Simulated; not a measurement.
Given this structure:

```cif
data_structure
_symmetry_space_group_name_H-M 'P 1'
_symmetry_Int_Tables_number 1
_cell_length_a 4.1105
_cell_length_b 4.5637
_cell_length_c 11.0341
_cell_angle_alpha 92.187
_cell_angle_beta 94.273
_cell_angle_gamma 90.000
_cell_volume 206.27
loop_
_atom_site_label
_atom_site_type_symbol
_atom_site_fract_x
_atom_site_fract_y
_atom_site_fract_z
_atom_site_occupancy
In1 In 0.97716 0.85675 0.38580 1
In2 In 0.57716 0.35675 0.88580 1
In3 In 0.02284 0.14325 0.61420 1
In4 In 0.42284 0.64325 0.11420 1
Se1 Se 0.93094 0.01723 0.15472 1
Se2 Se 0.53094 0.51723 0.65472 1
Se3 Se 0.06906 0.98277 0.84528 1
Se4 Se 0.46906 0.48277 0.34528 1
```

Q: Interpret the file: composition, symmetry and coordination.

A: The structure is one of InSe. Space group P-1 (No. 2), lattice primitive triclinic. With Z = 4, the cell contains 4 In, 4 Se. Each In atom has three Se and one In (2.67 to 2.70 Å to Se, 2.79 to 2.91 Å to In) around it. The Se atoms are each bonded to three In in a trigonal pyramidal arrangement at 2.67 to 2.70 Å. The contacts within bonding distance build InSe layers parallel to (01-1).

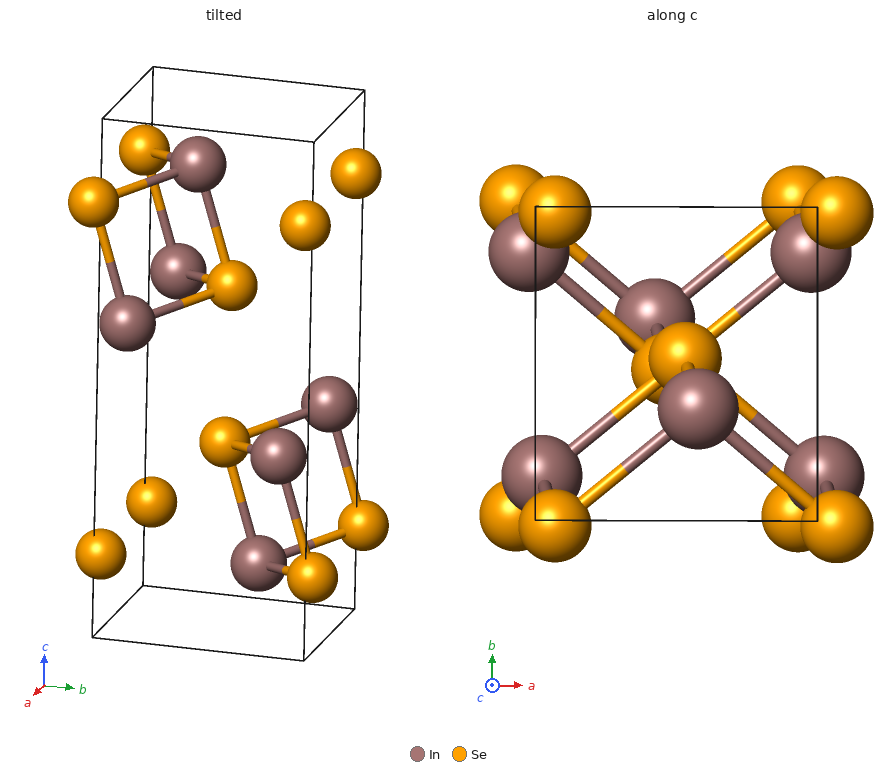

The figure gives a ball-and-stick picture of the atoms, viewed slightly off an axis and along the c axis. The parallelepiped is the conventional unit cell.

The starting point was a structure as deposited in the Crystallography Open Database. The cell was then strained or its atoms displaced on purpose. An electronic-structure calculation with the program was run on it.

Run time: a run of the PBEsol single point behind this (8 atoms in its input) took 44 s of wall time on 2 threads of Arm Neoverse V1, with a peak memory of 0.9 GiB. Command: `dft run input.yaml --threads 2 --pin off --max-ram 5120MiB --backend cpu --events-out ev --progress --plain --runs-dir out`. The host was shared with other jobs. The program was a development build.
